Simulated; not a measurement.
# Run report: WN$_{2}$, geometry relaxation (part 1 of 2)

- system: WN$_{2}$ (P6₃/mmc, 6 atoms in the cell)
- method: DFT PBE, scalar-relativistic, plane waves, PAW, no spin polarisation

The structure derives from a Materials Project entry. Figures and captions count atoms from 1; the log counts them from 0 in places.

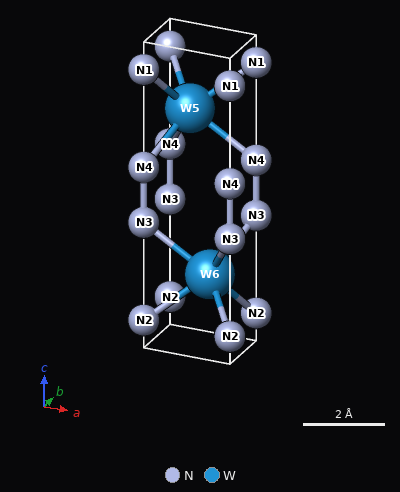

**Figure 1.** The input geometry (ball-and-stick view of the cell of the calculation, seen slightly off an axis; atoms are numbered from 1 in the order of the input). An atom can appear more than once, as a periodic image.

The input
```yaml
crystal:
  lattice:
    - [2.9225576371, 0.0, 0.0]
    - [-1.4612788186, 2.5310091578, 0.0]
    - [0.0, 0.0, 7.7613956544]
  atoms:
    - { symbol: "N", position: [0.0, 0.0, 0.9095909] }
    - { symbol: "N", position: [0.0, 0.0, 0.0904091] }
    - { symbol: "N", position: [0.0, 0.0, 0.4095909] }
    - { symbol: "N", position: [0.0, 0.0, 0.5904091] }
    - { symbol: W, position: [0.3333333333, 0.6666666667, 0.75] }
    - { symbol: W, position: [0.6666666667, 0.3333333333, 0.25] }
basis:
  ecutwfc: 420
  ecutrho_ratio: 4
kpoints:
  mp_grid: { grid: [10, 10, 4] }
hamiltonian:
  xc: pbe
scf:
  occupations: { method: gaussian, width: 0.05 }
output:
  forces: true
  stress: true
  eigenvalues: true
relax:
  f_tol: 0.015
  max_steps: 40
  cell: { stress_tol: 0.15, fix: [volume] }
```

Run as:
```bash
dft run input.yaml --threads 4 --pin off --max-ram 8192MiB --backend cpu --events-out ev --progress --plain --runs-dir out
```

Log
```
Engine: dft, aarch64-unknown-linux-gnu
Pseudopotentials: kind: paw
Pseudopotential: N, paw, valence charge 5, recommended cutoff 420 eV (normal), N.paw
Pseudopotential: W, paw, valence charge 14, recommended cutoff 420 eV (normal), W.paw
Functional definition: PBE
  parameter kappa = 0.804
  parameter beta = 0.06672455060314922
  exchange = pbe_x(kappa = kappa, mu = beta*pi^2/3)
  correlation = pbe_c(beta = beta)
Crystal: 6 atoms, lattice volume = 57.411 Å³
Basis set: ecut = 420 eV, 1117 PW (Γ), exchange–correlation on 40×40×108 points (8 copies of the dense FFT grid, shifted against one another)
Bands: 30, of which v1, the nominal top of the filled ones, is band 24 counted from 1 (23 counted from 0)
Symmetry: 24 space group operations
Space group: P63/mmc (ITA 194), of the structure as read, at distance tolerance 3.9e-5 Å
k-points: 42 of 400
Non-local potential: N, projectors of the file, l = 0: 2, l = 1: 2, l = 2: 1
Non-local potential: W, projectors of the file, l = 0: 3, l = 1: 2, l = 2: 2, l = 3: 1
PAW form: soft (Blöchl's): semilocal exchange-correlation on the pseudo side does not see the compensation charge
PAW one-centre angular grid: N, 110 points (default); XC on 64 Gauss nodes
PAW one-centre angular grid: W, 590 points (default); XC on 64 Gauss nodes
Initial density: superposition of atomic densities (neutral atoms: chi_scale 0, normalization atom), corrected by the library's trained network
Initial wavefunctions: pseudopotential atomic-orbital guess
Functional: x = pbe(κ = 0.804, μ = 0.2195149727645171), c = pbe(β = 0.06672455060314922)
SCF iter   1: F=—  HF=-22307.225953 eV  |F-HF|=—  |Δ(HF+E_count)|=         —  Δρ=1.24e-2  dr2=6.08e-2  ethr=1.77e-3  ⟨swp⟩=6.0  Hψ=5537  notcnv=0
preconditioner: auto → Resta (q_TF=auto, 2.648 Å⁻¹)  ε∞=7.1  [insulator: Δε(μ)=1.526 eV  Ē_g=11.248 eV  σ=0.050 eV  W_gap=1.00  n_scr=24 (ndim 8)  ℏωp=27.7 eV  f_vac=0.000  D(μ)=0.00/eV (n_scr^D=0)  ε∞_Penn≈7.1]
SCF iter   2: F=—  HF=-22307.223172 eV  |F-HF|=—  |Δ(HF+E_count)|=   2.78e-3  Δρ=6.61e-3  dr2=1.78e-2  ethr=1.27e-4  ⟨swp⟩=1.2  Hψ=1610  notcnv=0  defer=1
SCF iter   3: F=—  HF=-22307.222060 eV  |F-HF|=—  |Δ(HF+E_count)|=   1.11e-3  Δρ=8.42e-4  dr2=4.08e-4  ethr=3.72e-5  ⟨swp⟩=2.0  Hψ=1564  notcnv=0  defer=1
SCF iter   4: F=—  HF=-22307.222119 eV  |F-HF|=—  |Δ(HF+E_count)|=   5.89e-5  Δρ=2.30e-4  dr2=2.78e-5  ethr=8.49e-7  ⟨swp⟩=2.1  Hψ=1833  notcnv=0  defer=1
SCF iter   5: F=—  HF=-22307.222113 eV  |F-HF|=—  |Δ(HF+E_count)|=   5.62e-6  Δρ=4.55e-5  dr2=9.13e-7  ethr=5.79e-8  ⟨swp⟩=2.0  Hψ=1864  notcnv=0  defer=1
SCF iter   6: F=-22307.222114 eV  HF=-22307.222114 eV  |F-HF|=1.71e-8  |Δ(HF+E_count)|=   1.13e-6  Δρ=6.99e-6  dr2=1.82e-8  ethr=2.08e-10  ⟨swp⟩=10.3  Hψ=6141  notcnv=0
SCF 1 converged in 6 iterations: F = -22307.222114 eV  dr2 = 1.82e-8
  greatest PAW one-centre occupation: 1.000 electrons in one spin orbital (limit 2), on the W atom at site 5 (counted from 0), in its partial waves of l = 0
relax step   1: F+E_penalty+E_count = -22307.22211412 eV  Δ(F+E_penalty+E_count) = +0.000e0 eV  max|allowed force component| = 5.324e-2 eV/Å  Δτ_max = 0.0000 Å  P = +3.359 GPa  Ω = 57.411 Å³  fix = [volume]  reactions: volume +3.359 GPa  (6 SCF iters, dr2 threshold 1.00e-7 eV, accepted)
Basis set: ecut = 420 eV, 1119 PW (Γ), exchange–correlation on 40×40×108 points (8 copies of the dense FFT grid, shifted against one another)
Initial density: handed on by an earlier stage of this run
Initial wavefunctions: those handed on with the density
iter 1 solved again at ethr=3.44e-7 eV; its pass at ethr=3.10e-3 eV (dr2=1.65e-4 eV) is discarded
SCF iter   1: F=—  HF=-22307.222296 eV  |F-HF|=—  |Δ(HF+E_count)|=         —  Δρ=8.23e-4  dr2=2.04e-4  ethr=3.44e-7  ⟨swp⟩=3.0  Hψ=7415  notcnv=0
preconditioner: auto → Resta (q_TF=auto, 2.648 Å⁻¹)  ε∞=7.0  [insulator: Δε(μ)=1.536 eV  Ē_g=11.292 eV  σ=0.050 eV  W_gap=1.00  n_scr=24 (ndim 8)  ℏωp=27.7 eV  f_vac=0.000  D(μ)=0.00/eV (n_scr^D=0)  ε∞_Penn≈7.0]
SCF iter   2: F=—  HF=-22307.222222 eV  |F-HF|=—  |Δ(HF+E_count)|=   7.46e-5  Δρ=4.36e-4  dr2=5.97e-5  ethr=3.44e-7  ⟨swp⟩=1.4  Hψ=1473  notcnv=0
SCF iter   3: F=—  HF=-22307.222208 eV  |F-HF|=—  |Δ(HF+E_count)|=   1.33e-5  Δρ=4.05e-5  dr2=7.80e-7  ethr=1.24e-7  ⟨swp⟩=2.0  Hψ=1828  notcnv=0
iter 4 did not close the SCF: its close was put off for the readings that it lacked (scf_convergence_deferred on its scf_iter line)
SCF iter   4: F=-22307.222208 eV  HF=-22307.222208 eV  |F-HF|=3.94e-9  |Δ(HF+E_count)|=   2.59e-8  Δρ=9.95e-6  dr2=3.32e-8  ethr=1.63e-9  ⟨swp⟩=2.5  Hψ=2020  notcnv=0
iter 5 did not close the SCF: its close was put off for the readings that it lacked (scf_convergence_deferred on its scf_iter line)
SCF iter   5: F=-22307.222208 eV  HF=-22307.222208 eV  |F-HF|=9.20e-10  |Δ(HF+E_count)|=   8.93e-9  Δρ=1.71e-6  dr2=1.17e-9  ethr=6.91e-11  ⟨swp⟩=2.4  Hψ=1938  notcnv=0
SCF iter   6: F=-22307.222208 eV  HF=-22307.222208 eV  |F-HF|=3.27e-11  |Δ(HF+E_count)|=   1.07e-9  Δρ=2.67e-7  dr2=2.62e-11  ethr=2.45e-12  ⟨swp⟩=1.2  Hψ=3381  notcnv=0
the search or the solves at the SCF's close seem to have found levels that the self-consistency loop had missed (the run counts 1). By its estimate they hold under 1e-12 electrons; where the run keeps them, the occupations were computed again with them
SCF 2 converged in 6 iterations: F = -22307.222208 eV  dr2 = 2.62e-11
relax step   2: F+E_penalty+E_count = -22307.22220825 eV  Δ(F+E_penalty+E_count) = -9.413e-5 eV  max|allowed force component| = 1.506e-3 eV/Å  Δτ_max = 0.0021 Å  P = +2.887 GPa  Ω = 57.411 Å³  energy of the carried Pulay correction = +8.075e-17 eV  fix = [volume]  reactions: volume +2.887 GPa  (6 SCF iters, dr2 threshold 6.00e-7 eV, accepted)
iter 1 solved again at ethr=7.93e-8 eV; its pass at ethr=3.10e-3 eV (dr2=3.80e-5 eV) is discarded
SCF iter   1: F=—  HF=-22307.222708 eV  |F-HF|=—  |Δ(HF+E_count)|=         —  Δρ=3.90e-4  dr2=4.69e-5  ethr=7.93e-8  ⟨swp⟩=3.0  Hψ=7265  notcnv=0
preconditioner: auto → Resta (q_TF=auto, 2.648 Å⁻¹)  ε∞=7.0  [insulator: Δε(μ)=1.545 eV  Ē_g=11.299 eV  σ=0.050 eV  W_gap=1.00  n_scr=24 (ndim 8)  ℏωp=27.7 eV  f_vac=0.000  D(μ)=0.00/eV (n_scr^D=0)  ε∞_Penn≈7.0]
SCF iter   2: F=—  HF=-22307.222664 eV  |F-HF|=—  |Δ(HF+E_count)|=   4.36e-5  Δρ=2.06e-4  dr2=1.34e-5  ethr=7.93e-8  ⟨swp⟩=1.6  Hψ=1594  notcnv=0
iter 3 did not close the SCF: its close was put off for the readings that it lacked (scf_convergence_deferred on its scf_iter line)
SCF iter   3: F=-22307.222661 eV  HF=-22307.222661 eV  |F-HF|=4.37e-8  |Δ(HF+E_count)|=   2.99e-6  Δρ=1.96e-5  dr2=1.76e-7  ethr=2.80e-8  ⟨swp⟩=2.0  Hψ=1831  notcnv=0
iter 4 did not close the SCF: its close was put off for the readings that it lacked (scf_convergence_deferred on its scf_iter line)
SCF iter   4: F=-22307.222661 eV  HF=-22307.222661 eV  |F-HF|=1.31e-9  |Δ(HF+E_count)|=   4.84e-9  Δρ=4.53e-6  dr2=6.94e-9  ethr=3.68e-10  ⟨swp⟩=2.5  Hψ=2084  notcnv=0
iter 5 did not close the SCF: its close was put off for the readings that it lacked (scf_convergence_deferred on its scf_iter line)
SCF iter   5: F=-22307.222661 eV  HF=-22307.222661 eV  |F-HF|=1.89e-10  |Δ(HF+E_count)|=   2.16e-9  Δρ=7.85e-7  dr2=2.63e-10  ethr=1.44e-11  ⟨swp⟩=2.4  Hψ=1955  notcnv=0
SCF iter   6: F=-22307.222661 eV  HF=-22307.222661 eV  |F-HF|=0.00e0  |Δ(HF+E_count)|=  2.36e-10  Δρ=1.25e-7  dr2=6.09e-12  ethr=1.00e-12  ⟨swp⟩=1.1  Hψ=3242  notcnv=0
SCF 3 converged in 6 iterations: F = -22307.222661 eV  dr2 = 6.09e-12
relax step   3: F+E_penalty+E_count = -22307.22266148 eV  Δ(F+E_penalty+E_count) = -4.532e-4 eV  max|allowed force component| = 2.010e-2 eV/Å  Δτ_max = 0.0009 Å  P = +3.111 GPa  Ω = 57.411 Å³  energy of the carried Pulay correction = +1.615e-16 eV  fix = [volume]  reactions: volume +3.111 GPa  (6 SCF iters, dr2 threshold 6.00e-7 eV, accepted)
iter 1 solved again at ethr=8.34e-9 eV; its pass at ethr=3.10e-3 eV (dr2=4.00e-6 eV) is discarded
SCF iter   1: F=—  HF=-22307.222712 eV  |F-HF|=—  |Δ(HF+E_count)|=         —  Δρ=1.18e-4  dr2=4.75e-6  ethr=8.34e-9  ⟨swp⟩=2.2  Hψ=6392  notcnv=0
preconditioner: auto → Resta (q_TF=auto, 2.648 Å⁻¹)  ε∞=7.0  [insulator: Δε(μ)=1.546 eV  Ē_g=11.299 eV  σ=0.050 eV  W_gap=1.00  n_scr=24 (ndim 8)  ℏωp=27.7 eV  f_vac=0.000  D(μ)=0.00/eV (n_scr^D=0)  ε∞_Penn≈7.0]
SCF iter   2: F=—  HF=-22307.222675 eV  |F-HF|=—  |Δ(HF+E_count)|=   3.71e-5  Δρ=5.49e-5  dr2=8.59e-7  ethr=8.34e-9  ⟨swp⟩=2.3  Hψ=1734  notcnv=0
iter 3 did not close the SCF: its close was put off for the readings that it lacked (scf_convergence_deferred on its scf_iter line)
SCF iter   3: F=-22307.222674 eV  HF=-22307.222674 eV  |F-HF|=2.98e-9  |Δ(HF+E_count)|=   1.51e-7  Δρ=8.16e-6  dr2=2.21e-8  ethr=1.79e-9  ⟨swp⟩=2.0  Hψ=1830  notcnv=0
iter 4 did not close the SCF: its close was put off for the readings that it lacked (scf_convergence_deferred on its scf_iter line)
SCF iter   4: F=-22307.222674 eV  HF=-22307.222674 eV  |F-HF|=1.31e-10  |Δ(HF+E_count)|=  1.46e-10  Δρ=1.32e-6  dr2=1.27e-9  ethr=4.61e-11  ⟨swp⟩=2.0  Hψ=1871  notcnv=0
iter 5 did not close the SCF: its close was put off for the readings that it lacked (scf_convergence_deferred on its scf_iter line)
SCF iter   5: F=-22307.222674 eV  HF=-22307.222674 eV  |F-HF|=2.55e-11  |Δ(HF+E_count)|=  4.40e-10  Δρ=2.68e-7  dr2=3.67e-11  ethr=2.65e-12  ⟨swp⟩=2.0  Hψ=1795  notcnv=0
SCF iter   6: F=-22307.222674 eV  HF=-22307.222674 eV  |F-HF|=1.46e-11  |Δ(HF+E_count)|=  1.46e-11  Δρ=5.05e-8  dr2=1.50e-12  ethr=1.00e-12  ⟨swp⟩=1.2  Hψ=2718  notcnv=0
SCF 4 converged in 6 iterations: F = -22307.222674 eV  dr2 = 1.50e-12
relax step   4: F+E_penalty+E_count = -22307.22267446 eV  Δ(F+E_penalty+E_count) = -1.298e-5 eV  max|allowed force component| = 3.936e-3 eV/Å  Δτ_max = 0.0004 Å  P = +3.107 GPa  Ω = 57.411 Å³  energy of the carried Pulay correction = +8.075e-17 eV  fix = [volume]  reactions: volume +3.107 GPa  (6 SCF iters, dr2 threshold 2.52e-8 eV, accepted)
Initial wavefunctions: pseudopotential atomic-orbital guess (no wavefunctions were taken with the density)
iter 1 solved again at ethr=1.78e-8 eV; its pass at ethr=3.10e-3 eV (dr2=8.52e-6 eV) is discarded
SCF iter   1: F=—  HF=-22307.222570 eV  |F-HF|=—  |Δ(HF+E_count)|=         —  Δρ=1.01e-5  dr2=6.81e-9  ethr=1.78e-8  ⟨swp⟩=4.0  Hψ=9627  notcnv=0
SCF iter   2: F=—  HF=-22307.222533 eV  |F-HF|=—  |Δ(HF+E_count)|=   3.68e-5  Δρ=5.28e-6  dr2=1.68e-9  ethr=1.42e-11  ⟨swp⟩=3.0  Hψ=2632  notcnv=0
iter 3 did not close the SCF: its close was put off for the readings that it lacked (scf_convergence_deferred on its scf_iter line)
SCF iter   3: F=-22307.222533 eV  HF=-22307.222533 eV  |F-HF|=6.91e-11  |Δ(HF+E_count)|=   7.14e-9  Δρ=5.81e-7  dr2=2.51e-11  ethr=3.51e-12  ⟨swp⟩=2.0  Hψ=1932  notcnv=0
iter 4 did not close the SCF: its close was put off for the readings that it lacked (scf_convergence_deferred on its scf_iter line)
SCF iter   4: F=-22307.222533 eV  HF=-22307.222533 eV  |F-HF|=3.64e-12  |Δ(HF+E_count)|=  7.64e-11  Δρ=1.16e-7  dr2=1.57e-12  ethr=1.00e-12  ⟨swp⟩=1.0  Hψ=1260  notcnv=0
iter 5 did not close the SCF: its close was put off for the readings that it lacked (scf_convergence_deferred on its scf_iter line)
SCF iter   5: F=-22307.222533 eV  HF=-22307.222533 eV  |F-HF|=3.64e-12  |Δ(HF+E_count)|=  7.28e-12  Δρ=1.30e-8  dr2=8.73e-14  ethr=1.00e-12  ⟨swp⟩=1.0  Hψ=1260  notcnv=0
iter 6 did not close the SCF: its close was put off for the readings that it lacked (scf_convergence_deferred on its scf_iter line)
SCF iter   6: F=-22307.222533 eV  HF=-22307.222533 eV  |F-HF|=3.64e-12  |Δ(HF+E_count)|=  1.46e-11  Δρ=4.18e-9  dr2=5.89e-15  ethr=1.00e-12  ⟨swp⟩=1.0  Hψ=1260  notcnv=0
SCF iter   7: F=-22307.222533 eV  HF=-22307.222533 eV  |F-HF|=7.28e-12  |Δ(HF+E_count)|=  7.28e-12  Δρ=1.43e-9  dr2=8.53e-16  ethr=1.00e-12  ⟨swp⟩=1.8  Hψ=2801  notcnv=0
SCF 5 converged in 7 iterations: F = -22307.222533 eV  dr2 = 8.53e-16
relax step   5: F+E_penalty+E_count = -22307.22253325 eV  Δ(F+E_penalty+E_count) = +1.412e-4 eV  max|allowed force component| = 3.987e-3 eV/Å  Δτ_max = 0.0000 Å  P = +3.104 GPa  Ω = 57.411 Å³  fix = [volume]  reactions: volume +3.104 GPa  stress off target by 1.21e-1 GPa on what of the cell is left free  SCF on the basis re-selected at this cell (its energy is not comparable with the rows above)  (7 SCF iters)
```

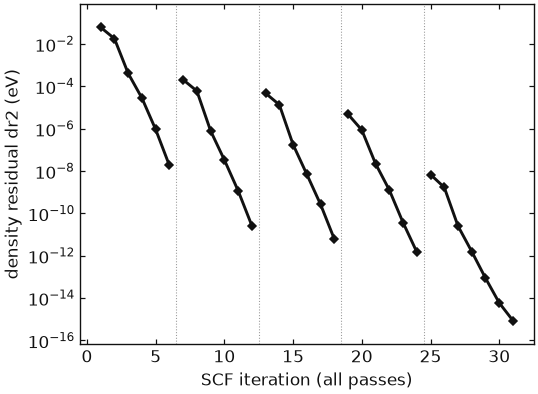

**Figure 2.** Convergence of the self-consistent field: density residual dr2 against the SCF iteration. The dotted lines part the SCF passes of the relaxation: geometry steps, rejected trials and re-solves on a re-selected basis. The 5 passes take 6 to 7 iterations each, 31 in all.

Time and hardware: the PBE fixed-volume relaxation behind this (6 atoms in its input) needed 6.3 s of wall time on 4 threads of Arm Neoverse V1, with a peak memory of 0.4 GiB. The host was shared, so the time is rough. The program was a development build.
